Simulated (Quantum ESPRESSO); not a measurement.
## Electronic-structure run, with input and output: TaRu (part 2 of 2)

TaRu (P4/mmm, 2 atoms in the cell); Kohn-Sham DFT of a periodic cell, PBEsol, GBRV 1.5 PBEsol, no spin polarisation (Quantum ESPRESSO 7.5); cutoff 761.92 eV, 9×9×8 k-mesh, fermi-dirac of 0.05 eV. The structure derives from an entry of the Crystallography Open Database.

Geometry of the input (Å; fractional positions):
```
3.0530  0.0000  0.0000
0.0000  3.0530  0.0000
0.0000  0.0000  3.3890
Ta 0.5000  0.5000  0.5000
Ru 0.0000  0.0000  0.0000
```

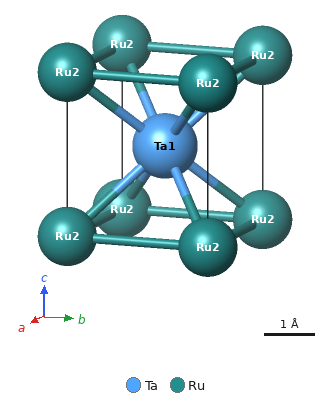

*The structure as given in the input (ball-and-stick view of the cell of the calculation, seen slightly off an axis; atoms are numbered from 1 in the order of the input). An atom can appear more than once, as a periodic image.*

**Log, continued**
```
   -51.5130 -47.0229 -21.5730 -21.4986 -21.4757 -13.5831 -13.3456 -13.2930
    15.1366  16.6840  17.1539  18.8962  19.1533  20.0946  20.3197  21.4203
    22.8832  22.9577  24.9309  25.1331  34.7760  36.2921

          k = 0.0000 0.1541-0.6246 (  1506 PWs)   bands (ev):

   -51.5123 -47.0227 -21.5784 -21.4977 -21.4741 -13.6097 -13.3463 -13.2942
    15.9122  16.5702  17.5668  18.6286  19.3165  19.8941  20.1824  21.0268
    22.7174  22.9636  24.5890  24.6318  35.3186  35.7747

          k = 0.0000 0.3081 0.0000 (  1522 PWs)   bands (ev):

   -51.5130 -47.0187 -21.5502 -21.5312 -21.4785 -13.4867 -13.4218 -13.2806
    13.8117  16.1479  16.5326  18.8348  19.4040  19.6252  21.4810  22.8361
    23.0290  23.6478  25.0720  27.9682  31.9121  33.9575

          k = 0.0000 0.3081 0.1561 (  1513 PWs)   bands (ev):

   -51.5124 -47.0183 -21.5531 -21.5360 -21.4772 -13.4886 -13.4397 -13.2807
    14.0367  16.2827  16.6961  18.8114  19.0143  19.9458  21.5396  22.3179
    22.9501  23.2524  25.4908  28.5560  30.9643  34.2574

          k = 0.0000 0.3081 0.3123 (  1500 PWs)   bands (ev):

   -51.5109 -47.0173 -21.5630 -21.5448 -21.4740 -13.5130 -13.4627 -13.2808
    14.6303  16.4834  17.2433  18.6964  18.8228  19.8814  21.3879  21.5812
    22.8601  23.1484  25.7723  27.8796  31.2161  35.2848

          k = 0.0000 0.3081 0.4684 (  1492 PWs)   bands (ev):

   -51.5094 -47.0164 -21.5759 -21.5505 -21.4708 -13.5586 -13.4640 -13.2810
    15.3655  16.5084  17.9316  18.6359  18.9565  19.3844  20.8330  21.3635
    22.9762  23.6944  25.4768  26.0171  32.6478  35.0038

          k = 0.0000 0.3081-0.6246 (  1492 PWs)   bands (ev):

   -51.5088 -47.0160 -21.5817 -21.5524 -21.4695 -13.5787 -13.4631 -13.2810
    15.8346  16.3399  18.2453  18.7876  18.9897  19.0914  20.7139  21.1332
    23.3095  24.2155  24.9609  25.0511  33.1620  34.8097

          k = 0.0000 0.4622 0.0000 (  1506 PWs)   bands (ev):

   -51.5082 -47.0127 -21.6007 -21.5211 -21.4711 -13.6443 -13.4207 -13.2747
    15.0041  16.8176  17.1510  18.7629  19.4689  19.7968  20.5106  21.5500
    22.5503  23.2744  24.3948  26.8178  34.5056  36.3106

          k = 0.0000 0.4622 0.1561 (  1509 PWs)   bands (ev):

   -51.5077 -47.0121 -21.6031 -21.5302 -21.4701 -13.6376 -13.4381 -13.2734
    15.0957  16.7798  17.3582  18.7557  18.9972  19.8324  20.8413  21.3575
    22.6963  23.2469  24.8821  27.2032  32.8487  36.2047

          k = 0.0000 0.4622 0.3123 (  1502 PWs)   bands (ev):

   -51.5065 -47.0105 -21.6084 -21.5524 -21.4676 -13.6210 -13.4802 -13.2704
    15.2713  16.5235  18.0610  18.4763  19.0394  19.3149  21.1455  21.4793
    23.0501  23.4543  25.6103  27.5738  31.2257  34.8992

          k = 0.0000 0.4622 0.4684 (  1508 PWs)   bands (ev):

   -51.5053 -47.0090 -21.6128 -21.5754 -21.4652 -13.6025 -13.5238 -13.2673
    15.4259  16.1536  18.2184  18.6922  19.0179  19.6705  21.1279  21.8883
    22.9505  24.4894  25.8413  26.4507  31.2675  33.9128

          k = 0.0000 0.4622-0.6246 (  1506 PWs)   bands (ev):

   -51.5048 -47.0083 -21.6140 -21.5856 -21.4641 -13.5927 -13.5438 -13.2660
    15.5332  15.9317  18.2735  18.3125  19.5048  20.3941  20.6502  22.0020
    23.3380  25.3423  25.3723  25.4477  31.4620  33.8686

          k = 0.0000 0.6163 0.0000 (  1506 PWs)   bands (ev):

   -51.5051 -47.0088 -21.6335 -21.5145 -21.4663 -13.7452 -13.4200 -13.2709
    16.2209  17.1536  17.6306  18.7781  19.3955  19.5291  20.1184  20.8095
    21.9336  23.0883  23.8954  26.8688  35.5853  36.3757

          k = 0.0000 0.6163 0.1561 (  1511 PWs)   bands (ev):

   -51.5047 -47.0080 -21.6365 -21.5254 -21.4655 -13.7350 -13.4349 -13.2687
    16.0926  16.9042  17.8456  18.8161  19.0686  19.5826  20.1414  20.9980
    22.6697  23.1527  24.3224  26.9144  34.0741  35.2702

          k = 0.0000 0.6163 0.3123 (  1509 PWs)   bands (ev):

   -51.5037 -47.0061 -21.6437 -21.5515 -21.4635 -13.7105 -13.4708 -13.2635
    15.7453  16.3346  18.4779  18.5827  18.8039  19.5468  21.1490  21.3662
    23.1445  23.9476  25.1842  26.8868  32.1036  34.0071

          k = 0.0000 0.6163 0.4684 (  1509 PWs)   bands (ev):

   -51.5026 -47.0041 -21.6509 -21.5775 -21.4615 -13.6859 -13.5064 -13.2583
    15.4286  15.8486  18.0589  18.2257  19.6784  20.7166  21.6934  22.0223
    22.7711  25.1124  25.8641  26.2950  30.8784  33.2453

          k = 0.0000 0.6163-0.6246 (  1516 PWs)   bands (ev):

   -51.5022 -47.0034 -21.6539 -21.5883 -21.4607 -13.6756 -13.5212 -13.2562
    15.3135  15.6615  17.9574  17.9727  20.4911  21.2135  21.7192  22.4600
    22.5574  25.6133  25.6765  26.0334  30.5151  33.3024

          k = 0.1541 0.1541 0.0000 (  1503 PWs)   bands (ev):

   -51.5156 -47.0218 -21.5367 -21.5057 -21.5006 -13.4217 -13.3499 -13.3332
    13.2631  15.8688  16.1474  18.7120  19.3738  19.6889  21.9737  22.8548
    23.6117  24.2551  25.8022  30.2491  30.4541  30.9551

          k = 0.1541 0.1541 0.1561 (  1509 PWs)   bands (ev):

   -51.5149 -47.0216 -21.5434 -21.5038 -21.4997 -13.4493 -13.3466 -13.3353
    13.5374  16.0770  16.2746  18.7126  19.1378  19.9224  21.7546  22.6877
    23.0800  24.6819  25.0293  29.3788  31.4258  31.5537

          k = 0.1541 0.1541 0.3123 (  1510 PWs)   bands (ev):

   -51.5133 -47.0209 -21.5587 -21.4994 -21.4986 -13.5126 -13.3417 -13.3401
    14.2938  16.5772  16.6383  18.6948  18.9823  19.9006  21.2263  22.1238
    23.0789  23.7268  24.6767  27.6996  32.7363  33.7819

          k = 0.1541 0.1541 0.4684 (  1495 PWs)   bands (ev):

   -51.5116 -47.0203 -21.5731 -21.4982 -21.4949 -13.5740 -13.3450 -13.3380
    15.3191  16.9121  17.1644  18.5576  19.1017  19.5818  20.7297  21.5992
    22.6979  23.4388  24.4235  26.1294  34.1919  36.0360

          k = 0.1541 0.1541-0.6246 (  1494 PWs)   bands (ev):

   -51.5109 -47.0200 -21.5790 -21.4981 -21.4930 -13.5990 -13.3470 -13.3367
    16.0516  16.7203  17.5371  18.3430  19.3432  19.4598  20.5628  21.1455
    22.2920  23.9920  24.2914  25.2254  34.7070  35.4641

          k = 0.1541 0.3081 0.0000 (  1503 PWs)   bands (ev):

   -51.5115 -47.0164 -21.5492 -21.5283 -21.4973 -13.4817 -13.4191 -13.3324
    14.0563  16.3030  16.7154  18.4689  19.4476  19.6201  21.7770  22.4353
    22.8998  23.1124  25.4828  28.7724  32.1783  32.7566

          k = 0.1541 0.3081 0.1561 (  1511 PWs)   bands (ev):

   -51.5109 -47.0160 -21.5508 -21.5344 -21.4963 -13.4822 -13.4380 -13.3323
    14.2894  16.4875  16.8328  18.4540  19.0202  19.7123  21.7803  22.1880
    22.9165  23.3926  25.0764  29.5524  31.0654  33.2348

          k = 0.1541 0.3081 0.3123 (  1509 PWs)   bands (ev):

   -51.5094 -47.0149 -21.5595 -21.5442 -21.4938 -13.5052 -13.4617 -13.3318
    14.9001  16.7647  17.3043  18.4220  18.7078  19.2414  21.7417  22.0077
    22.9527  23.4222  24.7963  28.9436  31.2966  34.2931

          k = 0.1541 0.3081 0.4684 (  1501 PWs)   bands (ev):

   -51.5080 -47.0138 -21.5740 -21.5484 -21.4910 -13.5517 -13.4619 -13.3307
    15.6356  16.7964  17.8716  18.3582  18.8387  18.9125  21.3497  21.5616
    22.8055  24.1788  24.5292  27.1854  32.6023  34.9948

          k = 0.1541 0.3081-0.6246 (  1494 PWs)   bands (ev):

   -51.5074 -47.0133 -21.5806 -21.5497 -21.4898 -13.5721 -13.4610 -13.3301
    16.0882  16.6088  18.0397  18.3385  18.8260  19.2525  20.8761  21.4455
    22.6864  24.3298  25.1767  25.9186  33.1804  34.5911

          k = 0.1541 0.4622 0.0000 (  1510 PWs)   bands (ev):

   -51.5068 -47.0103 -21.6006 -21.5187 -21.4912 -13.6354 -13.4162 -13.3239
    15.1592  16.8946  17.2888  18.3683  19.1987  19.5387  21.0268  21.8725
    22.2989  23.3391  24.8275  27.2983  34.5411  34.5530

          k = 0.1541 0.4622 0.1561 (  1502 PWs)   bands (ev):

   -51.5063 -47.0096 -21.6022 -21.5278 -21.4901 -13.6295 -13.4343 -13.3230
    15.2896  17.0256  17.3149  18.3875  18.8413  19.3578  21.2539  21.9249
    22.6969  23.2533  24.8271  27.8913  32.6457  35.1709

          k = 0.1541 0.4622 0.3123 (  1509 PWs)   bands (ev):

   -51.5051 -47.0080 -21.6060 -21.5500 -21.4875 -13.6152 -13.4779 -13.3209
    15.5432  16.8001  17.9350  18.3687  18.6501  18.9352  21.6338  21.8120
    22.9864  23.7884  25.0045  28.6109  31.0462  34.8946

          k = 0.1541 0.4622 0.4684 (  1503 PWs)   bands (ev):

   -51.5039 -47.0064 -21.6093 -21.5727 -21.4849 -13.6000 -13.5222 -13.3185
    15.7281  16.4173  18.1231  18.3852  18.9843  19.3448  21.2896  22.1762
    22.7962  24.8411  25.1040  27.6865  31.2273  33.8628

          k = 0.1541 0.4622-0.6246 (  1508 PWs)   bands (ev):

   -51.5034 -47.0058 -21.6103 -21.5826 -21.4837 -13.5924 -13.5418 -13.3175
    15.8223  16.2064  18.1467  18.1686  19.3726  20.1154  20.7239  22.2883
    22.8593  24.7023  26.1439  26.4455  31.5614  33.4971

          k = 0.1541 0.6163 0.0000 (  1515 PWs)   bands (ev):

   -51.5037 -47.0062 -21.6339 -21.5124 -21.4872 -13.7339 -13.4143 -13.3183
    16.2434  17.1296  17.6741  18.4415  18.8953  19.1593  20.5637  21.9428
    21.9676  23.3118  24.2560  26.9548  35.0509  35.5579

          k = 0.1541 0.6163 0.1561 (  1507 PWs)   bands (ev):

   -51.5033 -47.0054 -21.6362 -21.5230 -21.4860 -13.7255 -13.4305 -13.3167
    16.1988  17.0774  17.6314  18.3232  18.9374  19.2269  20.7686  21.5011
    22.5261  23.7056  24.6293  27.0821  33.7489  35.0241

          k = 0.1541 0.6163 0.3123 (  1506 PWs)   bands (ev):

   -51.5023 -47.0035 -21.6417 -21.5484 -21.4833 -13.7052 -13.4689 -13.3133
    15.9718  16.5607  18.1070  18.2449  18.8619  19.4734  21.4761  21.5090
    22.7083  24.7424  25.2402  27.3345  31.9372  33.8537

          k = 0.1541 0.6163 0.4684 (  1504 PWs)   bands (ev):

   -51.5013 -47.0016 -21.6472 -21.5736 -21.4808 -13.6849 -13.5066 -13.3104
    15.7115  16.1071  17.9665  18.0707  19.6221  20.4064  21.5388  22.2574
    22.4986  25.5092  25.8302  27.2091  30.7350  32.9688

          k = 0.1541 0.6163-0.6246 (  1512 PWs)   bands (ev):

   -51.5008 -47.0008 -21.6495 -21.5840 -21.4797 -13.6765 -13.5221 -13.3092
    15.6098  15.9376  17.8750  17.9037  20.5259  20.9738  21.1546  22.2914
    22.6712  25.4306  26.5535  26.6997  30.3908  32.7678

          k = 0.3081 0.3081 0.0000 (  1502 PWs)   bands (ev):

   -51.5076 -47.0106 -21.5516 -21.5397 -21.5209 -13.4844 -13.4460 -13.4124
    14.6886  16.5500  17.3207  18.0079  19.2046  19.4306  22.0420  22.2671
    22.4239  22.8485  25.8212  29.5832  31.4561  33.0953

          k = 0.3081 0.3081 0.1561 (  1509 PWs)   bands (ev):

   -51.5070 -47.0100 -21.5494 -21.5417 -21.5285 -13.4792 -13.4490 -13.4326
    14.9383  16.7947  17.3798  17.9999  18.8414  19.0569  22.3263  22.3844
    22.7318  23.0151  25.0431  30.6414  31.1273  32.4528

          k = 0.3081 0.3081 0.3123 (  1508 PWs)   bands (ev):

   -51.5058 -47.0087 -21.5519 -21.5439 -21.5413 -13.4884 -13.4592 -13.4560
    15.5788  17.4108  17.5316  17.9903  18.2822  18.4574  22.2818  22.3512
    23.4288  23.8089  23.8299  30.0423  31.8813  32.6415

          k = 0.3081 0.3081 0.4684 (  1502 PWs)   bands (ev):

   -51.5045 -47.0073 -21.5700 -21.5462 -21.5383 -13.5353 -13.4631 -13.4475
    16.2456  17.4277  17.7001  17.9949  18.3447  18.5826  21.6265  22.1997
    22.8564  23.8883  25.1200  28.3724  32.2878  34.5671

          k = 0.3081 0.3081-0.6246 (  1510 PWs)   bands (ev):

   -51.5039 -47.0068 -21.5779 -21.5478 -21.5360 -13.5554 -13.4661 -13.4418
    16.5275  17.1561  17.7772  18.0003  18.5268  19.1579  20.9358  22.2661
    22.3995  24.0785  26.4874  26.7746  32.9504  33.7297

          k = 0.3081 0.4622 0.0000 (  1514 PWs)   bands (ev):

   -51.5031 -47.0040 -21.6003 -21.5416 -21.5125 -13.6133 -13.4461 -13.4048
    15.4390  16.6793  17.7431  18.0460  18.7613  19.2215  21.5835  22.4596
    22.7619  23.2645  25.5676  28.1225  32.5443  34.7028

          k = 0.3081 0.4622 0.1561 (  1514 PWs)   bands (ev):

   -51.5027 -47.0033 -21.6002 -21.5406 -21.5216 -13.6096 -13.4472 -13.4237
    15.6711  16.9224  17.7611  17.8823  18.5674  18.9303  21.9711  22.2897
    23.1782  23.4422  25.0332  28.9934  31.9233  34.0745

          k = 0.3081 0.4622 0.3123 (  1504 PWs)   bands (ev):

   -51.5016 -47.0016 -21.6003 -21.5439 -21.5374 -13.6016 -13.4719 -13.4461
    16.1955  17.3647  17.6263  17.9365  18.2110  18.6048  22.0836  22.5402
    22.9916  24.2816  24.8419  30.2474  30.6984  33.6991

          k = 0.3081 0.4622 0.4684 (  1511 PWs)   bands (ev):

   -51.5005 -46.9999 -21.6006 -21.5657 -21.5344 -13.5945 -13.5175 -13.4462
    16.5039  17.0521  17.9169  18.0051  18.5949  18.8110  21.4854  22.5079
    23.0391  24.3584  26.0474  29.0361  31.2918  33.4792

          k = 0.3081 0.4622-0.6246 (  1510 PWs)   bands (ev):

   -51.5000 -46.9992 -21.6008 -21.5749 -21.5330 -13.5918 -13.5366 -13.4457
    16.5194  16.9409  17.9239  17.9387  18.9566  19.4675  20.8254  22.3869
    23.0907  24.4415  27.3777  27.5524  31.9053  32.4213

          k = 0.3081 0.6163 0.0000 (  1516 PWs)   bands (ev):

   -51.5003 -46.9997 -21.6350 -21.5397 -21.5070 -13.7054 -13.4364 -13.3998
    16.0269  16.5603  17.7570  18.1529  18.4800  19.4244  21.7096  22.2512
    23.4083  23.6391  25.0221  27.1149  33.3665  34.8682

          k = 0.3081 0.6163 0.1561 (  1511 PWs)   bands (ev):

   -51.4998 -46.9989 -21.6355 -21.5385 -21.5163 -13.7014 -13.4407 -13.4148
    16.1748  16.7354  17.7531  17.8206  18.6423  19.3580  21.8704  22.0974
    22.7820  24.6719  25.1717  27.4986  32.8143  34.3835

          k = 0.3081 0.6163 0.3123 (  1513 PWs)   bands (ev):

   -51.4988 -46.9970 -21.6366 -21.5423 -21.5315 -13.6919 -13.4680 -13.4337
    16.3795  16.8917  17.7707  17.8852  18.5790  19.3280  21.7758  22.3456
    22.5440  25.3446  25.9685  28.3108  31.5237  33.3060

          k = 0.3081 0.6163 0.4684 (  1512 PWs)   bands (ev):

   -51.4978 -46.9951 -21.6378 -21.5636 -21.5292 -13.6826 -13.5076 -13.4397
    16.3966  16.7610  17.7886  17.8821  19.1768  19.7515  21.3901  22.1673
    23.0862  25.4193  27.0914  28.6589  30.4374  32.0138

          k = 0.3081 0.6163-0.6246 (  1508 PWs)   bands (ev):

   -51.4974 -46.9943 -21.6383 -21.5730 -21.5277 -13.6787 -13.5245 -13.4415
    16.3747  16.7053  17.7051  17.7713  20.0669  20.1124  20.7573  22.0637
    23.3656  25.4332  27.8574  28.1127  30.1951  31.5012

          k = 0.4622 0.4622 0.0000 (  1510 PWs)   bands (ev):

   -51.4990 -46.9969 -21.6039 -21.5947 -21.5055 -13.5997 -13.5705 -13.3918
    15.5746  16.2947  17.3011  17.9569  19.0780  19.8680  22.0075  23.0422
    23.2437  23.8137  25.9332  27.9318  31.8094  35.2070

          k = 0.4622 0.4622 0.1561 (  1512 PWs)   bands (ev):

   -51.4986 -46.9961 -21.6011 -21.5946 -21.5144 -13.5969 -13.5747 -13.4123
    15.8598  16.5053  17.3352  17.8513  19.0255  19.4537  22.1031  22.9535
    23.2394  24.5365  25.2322  29.0233  31.4030  34.1256

          k = 0.4622 0.4622 0.3123 (  1517 PWs)   bands (ev):

   -51.4975 -46.9943 -21.5944 -21.5943 -21.5358 -13.5902 -13.5847 -13.4616
    16.5784  16.9936  17.4552  17.8423  18.6406  18.8451  22.0645  22.6550
    23.6313  24.5568  25.7843  30.6061  30.8396  32.8171

          k = 0.4622 0.4622 0.4684 (  1507 PWs)   bands (ev):

   -51.4965 -46.9925 -21.5939 -21.5876 -21.5572 -13.5948 -13.5833 -13.5106
    16.9424  17.6872  17.7691  17.9110  18.4787  18.5234  21.4760  22.3118
    24.2008  24.3157  27.0134  29.8023  31.5435  32.6175

          k = 0.4622 0.4622-0.6246 (  1506 PWs)   bands (ev):

   -51.4961 -46.9918 -21.5938 -21.5848 -21.5661 -13.5990 -13.5802 -13.5309
    17.0636  17.4406  17.9263  18.2371  18.4595  18.9560  20.8733  22.1777
    24.2673  24.4793  27.9269  28.8858  31.0750  32.4031

          k = 0.4622 0.6163 0.0000 (  1513 PWs)   bands (ev):

   -51.4963 -46.9922 -21.6365 -21.5989 -21.5008 -13.6732 -13.5676 -13.3833
    15.6385  15.9578  17.1697  17.3973  19.7649  20.7736  22.2299  23.2656
    23.6284  24.7543  25.7257  27.0202  32.0376  34.0238

          k = 0.4622 0.6163 0.1561 (  1518 PWs)   bands (ev):

   -51.4959 -46.9914 -21.6348 -21.5966 -21.5095 -13.6743 -13.5711 -13.4043
    15.8840  16.1769  17.2236  17.4222  19.6335  20.4059  22.2112  22.8935
    23.4243  25.5599  25.7179  27.7856  31.8007  33.6746

          k = 0.4622 0.6163 0.3123 (  1519 PWs)   bands (ev):

   -51.4949 -46.9896 -21.6309 -21.5908 -21.5305 -13.6770 -13.5792 -13.4549
    16.4424  16.7227  17.4448  17.6359  19.1523  19.7063  21.9929  22.2942
    23.7487  25.5013  27.0949  29.1311  31.0970  32.4260

          k = 0.4622 0.6163 0.4684 (  1515 PWs)   bands (ev):

   -51.4939 -46.9877 -21.6272 -21.5847 -21.5515 -13.6801 -13.5864 -13.5057
    16.9086  17.2820  17.7148  18.1877  18.6016  19.2835  21.4160  22.0193
    24.2298  25.5062  28.1604  30.1154  30.2837  30.9975

          k = 0.4622 0.6163-0.6246 (  1508 PWs)   bands (ev):

   -51.4935 -46.9869 -21.6256 -21.5819 -21.5604 -13.6814 -13.5886 -13.5273
    17.2324  17.5025  17.7545  17.8521  19.0611  19.2852  20.8955  21.9375
    24.4648  25.5234  28.6638  29.7046  30.1209  30.6117

          k = 0.6163 0.6163 0.0000 (  1526 PWs)   bands (ev):

   -51.4937 -46.9873 -21.6381 -21.6367 -21.4968 -13.6542 -13.6497 -13.3725
    15.3991  15.5931  16.8825  16.9588  21.0562  21.9165  22.7753  23.0270
    24.1375  25.7066  26.0367  26.6075  31.4996  33.3461

          k = 0.6163 0.6163 0.1561 (  1523 PWs)   bands (ev):

   -51.4933 -46.9866 -21.6349 -21.6339 -21.5050 -13.6582 -13.6547 -13.3956
    15.6674  15.8497  16.9528  17.0309  20.9002  21.4262  22.4666  22.5127
    24.2465  26.0347  26.5569  27.4499  31.3272  32.9551

          k = 0.6163 0.6163 0.3123 (  1513 PWs)   bands (ev):

   -51.4923 -46.9847 -21.6273 -21.6273 -21.5246 -13.6680 -13.6670 -13.4512
    16.3467  16.5597  17.1778  17.2949  20.2557  20.2915  21.9545  22.0867
    24.5399  26.0816  28.0313  29.0498  30.7921  31.2942

          k = 0.6163 0.6163 0.4684 (  1507 PWs)   bands (ev):

   -51.4914 -46.9829 -21.6207 -21.6197 -21.5441 -13.6793 -13.6776 -13.5064
    17.0696  17.4293  17.5756  17.8763  19.2430  19.3173  21.4719  21.7876
    24.8947  26.1339  28.9982  29.6680  30.6113  31.1265

          k = 0.6163 0.6163-0.6246 (  1502 PWs)   bands (ev):

   -51.4910 -46.9821 -21.6179 -21.6165 -21.5522 -13.6844 -13.6815 -13.5291
    17.5192  17.6942  17.9503  18.4121  18.7229  18.7532  20.9923  21.7567
    25.0726  26.1557  29.1617  29.2177  31.0907  31.3919

     the Fermi energy is    21.4090 ev

!    total energy              =    -336.04360904 Ry
     estimated scf accuracy    <          1.8E-10 Ry
     smearing contrib. (-TS)   =      -0.00154780 Ry
     internal energy E=F+TS    =    -336.04206124 Ry

     The total energy is F=E-TS. E is the sum of the following terms:
     one-electron contribution =     -56.55480017 Ry
     hartree contribution      =      45.96821693 Ry
     xc contribution           =     -67.79024139 Ry
     ewald contribution        =    -257.66523661 Ry

     convergence has been achieved in  10 iterations

     negative rho (up, down):  1.707E-01 0.000E+00

     Forces acting on atoms (cartesian axes, Ry/au):

     atom    1 type  1   force =     0.00000000    0.00000000    0.00000000
     atom    2 type  2   force =     0.00000000    0.00000000    0.00000000

     Total force =     0.000000     Total SCF correction =     0.000000

     Computing stress (Cartesian axis) and pressure

     negative rho (up, down):  1.707E-01 0.000E+00
          total   stress  (Ry/bohr**3)                   (kbar)     P=      -53.41
  -0.00038176   0.00000000   0.00000000          -56.16        0.00        0.00
   0.00000000  -0.00038176   0.00000000            0.00      -56.16        0.00
   0.00000000   0.00000000  -0.00032569            0.00        0.00      -47.91

=------------------------------------------------------------------------------=
   JOB DONE.
=------------------------------------------------------------------------------=
```

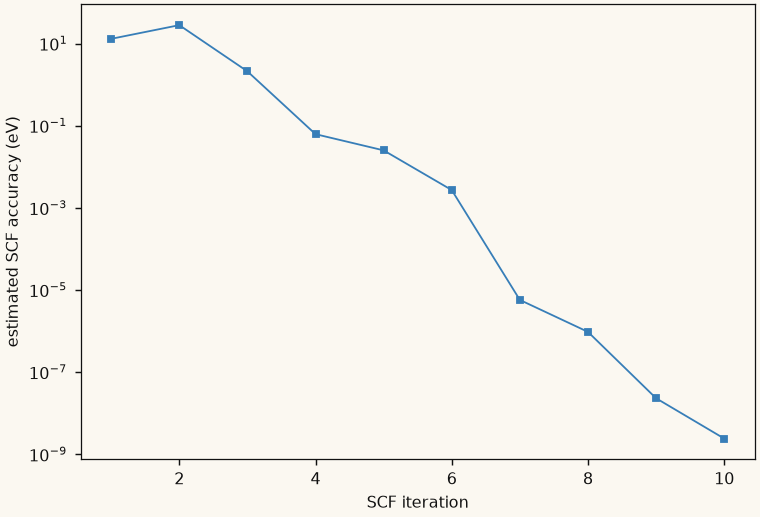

*Convergence of the self-consistent field: estimated SCF accuracy against the iteration.*

The field takes 10 iterations in all.

Time and hardware: the PBEsol band structure behind this (2 atoms in its input) needed 31 s of wall time on 2 MPI ranks of Arm Neoverse V2. The host was shared with other jobs.
